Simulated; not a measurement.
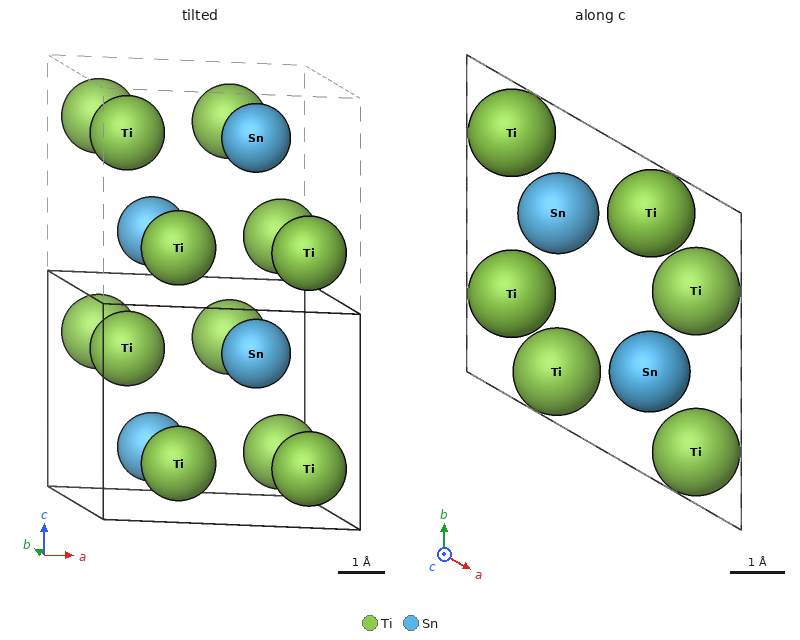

Spheres-only drawing of the structure, looking slightly off an axis and along the c axis. The picture spans 1×1×2 cells, one conventional unit cell being drawn with solid lines. Cell: a = 5.917 Å, b = 5.917 Å, c = 4.760 Å, α = 90.00°, β = 90.00°, γ = 120.00°.

Chemical formula Ti3Sn. The structure has P6_3/mmc (No. 194) symmetry and a primitive hexagonal lattice. One cell contains 6 Ti, 2 Sn, 8 atoms in all. The neighbours of Ti are eight Ti and four Sn in an anticuboctahedral arrangement (about 2.9 to 3.0 Å to Ti, 3.0 Å to Sn). Around each Sn lie twelve Ti in an anticuboctahedral arrangement at about 2.9 Å.

The structure comes from a structure listed in the Materials Project. The geometry was optimised with the program, DFT PBE, scalar-relativistic, plane waves, PAW.

Cost: the PBE cell relaxation behind this (8 atoms in its input) took 80 s on one thread of Arm Neoverse V2, with a peak memory of 0.55 GiB. The host was shared, and the program was a development build.
